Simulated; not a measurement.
Ti₂O

```
Ti O
1.0
     1.47648   -2.55733    0.00000
     1.47648    2.55733    0.00000
     0.00000    0.00000   16.17120
Ti O
6 3
Direct
  0.33333 0.66667 0.36884
  0.33333 0.66667 0.78462
  0.33333 0.66667 0.07673
  0.66667 0.33333 0.63116
  0.66667 0.33333 0.92327
  0.66667 0.33333 0.21538
  0.00000 0.00000 0.29211
  0.00000 0.00000 0.70789
  0.00000 0.00000 0.00000
```

Space group P-3m1; not relaxed (largest force 0.5 eV/Å); computed pressure about −3 GPa in this cell; computed without spin polarisation.

All numbers below come from an electronic-structure code, DFT PBEsol, scalar-relativistic, plane waves, PAW.

Predict the valence pseudo-density and electron localisation function between the atoms.

Ti–O (2.11 Å): the density is about 0.46 e/Å³ at the midpoint; the ELF peaks at about 0.80 in the valence shell of O, 0.6 Å from its nucleus, and is about 0.10 at the midpoint; no localised pair shows between them.
The ELF has a maximum of about 0.80 in the space between the atoms, on no atom or two-centre bond.

Metal or insulator at this level of theory?

It has no gap at the Fermi level in this calculation; for some compounds with open d or f shells that is a failure of the functional, or of the magnetic order tried, and not a property.

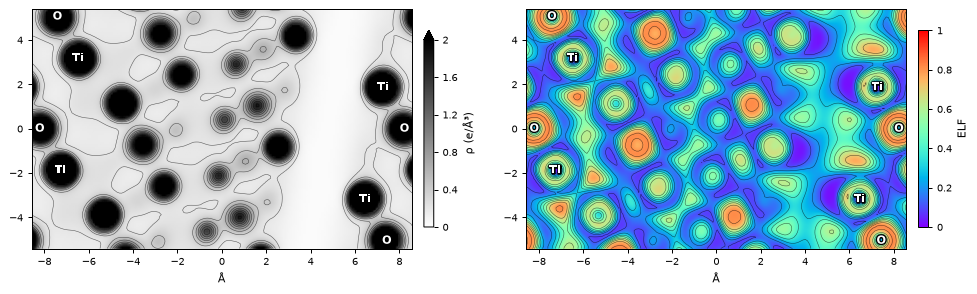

Computed valence pseudo-density and electron localisation function on the (111) plane of the conventional cell, in this order. Atoms just off the plane (Ti, 0.3 Å away and O, 0.4 Å away) can leave unmarked features too.

Core electrons are frozen (PAW), and the valence fields are smoothed inside the atomic spheres.

The PBEsol single point behind this (9 atoms in its input) took 40 s on 2 threads of Arm Neoverse V1, with a peak memory of 0.83 GiB. The command was `dft run input.yaml --threads 2 --pin off --max-ram 5120MiB --backend cpu --events-out ev --progress --plain --runs-dir out`. The host was shared, and the program was a development build.
